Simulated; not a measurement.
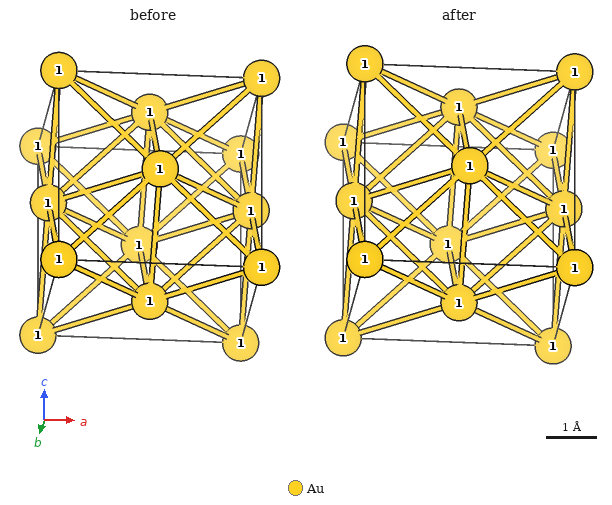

Left: a symmetric starting cell of Au. Right: the same structure after one change, at the same scale. Style: ball-and-stick. Shown: the conventional cell (4 times the calculation's cell), from a free direction. Lengths and directions refer to the drawn axes.

These are results of DFT r2SCAN, scalar-relativistic, plane waves, PAW, not measurements. Set-up: plane-wave cutoff 500 eV; k-point mesh 18 × 18 × 18; occupations gaussian; smearing width 0.1 eV; no spin polarisation.

### What was changed?

All lengths are scaled by +3.5 % (volume +11.0 %), the atoms keeping their fractional coordinates. No relaxation follows. The starting cell wasn't computed here and needn't be at equilibrium, so the pressure needn't be due to the change alone.

### How do the computed properties respond?

The pressure is −9.7 GPa (not all of it need come from the change, since the unchanged cell can be under pressure at this level too). All forces vanish by symmetry. Near-neighbour distances before and after: Au–Au 2.893 → 2.995 Å. The space group stays Fm-3m (No. 225).

Run time: the r2SCAN single point behind this took 8 s on one thread (processor not recorded). Command: `dft run input.yaml --threads 1 --pin off --max-ram 1331MiB --backend cpu --events-out ev --progress --plain --runs-dir out`. The program was a development build.
